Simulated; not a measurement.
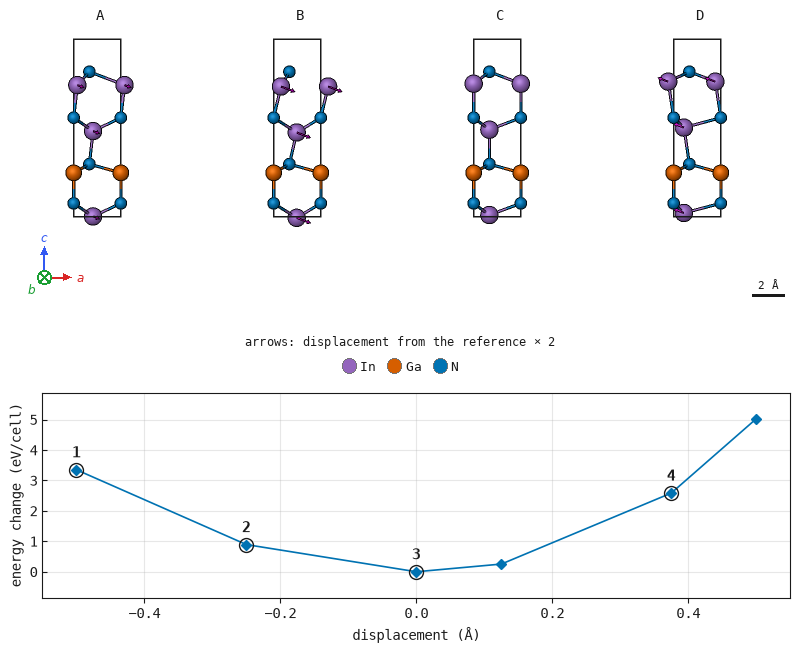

A scan of a crystal of In₃GaN₄ (P3m1): the whole In sublattice is shifted rigidly, towards the nearest copy of atom 8 (N) at 2.156 Å, all else fixed. The frames are shuffled; the numbered points of the plot belong to them. Style: ball-and-stick. Shown: the cell of the calculation, repeated 1 × 1 × 1 with one cell outlined, along the b axis. Purple arrows: displacements from the reference.

These are results of DFT PBE, scalar-relativistic, plane waves, PAW, not measurements. Settings: plane-wave cutoff 420 eV; k-point mesh 12 × 12 × 4; occupations gaussian; smearing width 0.15 eV; no spin polarisation. Energies (free energies at the smearing named) are counted from the relaxed crystal.

Question: Match the frames to the points.

Answer: Point 1 is frame B (the displacement −0.50 Å, 3.35 eV/cell); 2 is frame A (the displacement −0.25 Å, 0.89 eV/cell); 3 is frame C (the displacement 0.00 Å, 0.00 eV/cell); 4 is frame D (the displacement 0.375 Å, 2.59 eV/cell). The lowest computed point lies at the displacement 0.00 Å (0.00 eV/cell). A fit over the points gives a curvature at zero of about 33 eV/Å² per cell. The well is lopsided: at ±0.500 Å the energy is 1.5 times higher on the positive side. At the highest point the shortest interatomic distance is 1.66 Å, against 1.95 Å in the reference. The distortion takes the space group from P3m1 to Cm.

Time and hardware: 6 of the runs behind this (PBE single point; inputs of 8 atoms) needed 19 to 42 s of wall time each (median 35 s), on 2 threads of Intel Xeon Platinum 8259CL (Skylake/Cascade Lake). Launch command: `dft run input.yaml --threads 2 --pin off --max-ram 5120MiB --backend cpu --events-out ev --progress --plain --runs-dir out`. The hosts were shared, and the program was a development build.
